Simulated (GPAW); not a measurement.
System: fluorite-type PbF2, space group Fm-3m (No. 225), 3 atoms in the primitive cell.

```
Pb F
1.0
     0.00000    2.96366    2.96366
     2.96366    0.00000    2.96366
     2.96366    2.96366    0.00000
Pb F
1 2
Direct
  0.00000 0.00000 0.00000
  0.75000 0.75000 0.75000
  0.25000 0.25000 0.25000
```

Method: PBE, PAW data sets generated in the run's folder for this functional, no spin polarisation, no spin-orbit coupling, 6×6×6 k mesh, 800 eV cutoff (GPAW 26.7.0).

What will the band structure look like? The path is Γ–X–W–K–Γ–L–U–W–L–K|U–X.

An insulator. The gap along this path is 4.35 eV and indirect, from the valence-band top at W to the conduction-band bottom at X; the smallest direct gap is 4.49 eV, at X. At K the top valence band lies only 0.03 eV lower. The top valence level at W is a single band, not degenerate (spin aside). The direct gaps are 5.99 eV at W, 5.29 eV at U and 5.01 eV at L.

Spin-orbit coupling is left out, which matters for Pb.

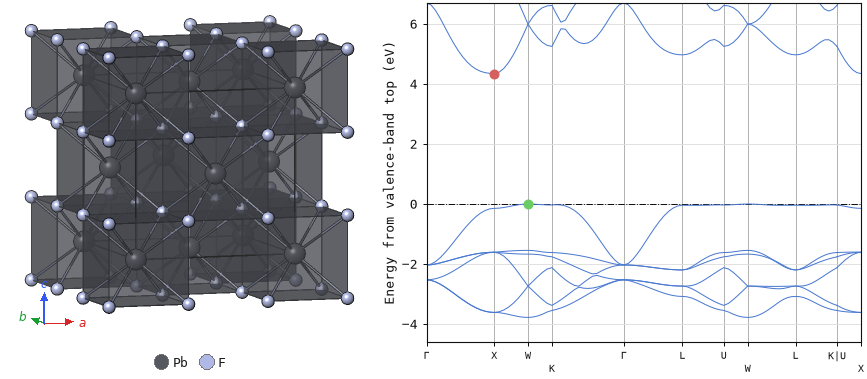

Band structure, beside the structure. Energies are counted from the top of the valence band.

Cost: the PBE band structure behind this (3 atoms in its input) took 1.9 min of wall time on one thread of Arm Neoverse V2. The host was shared, so the time is rough.
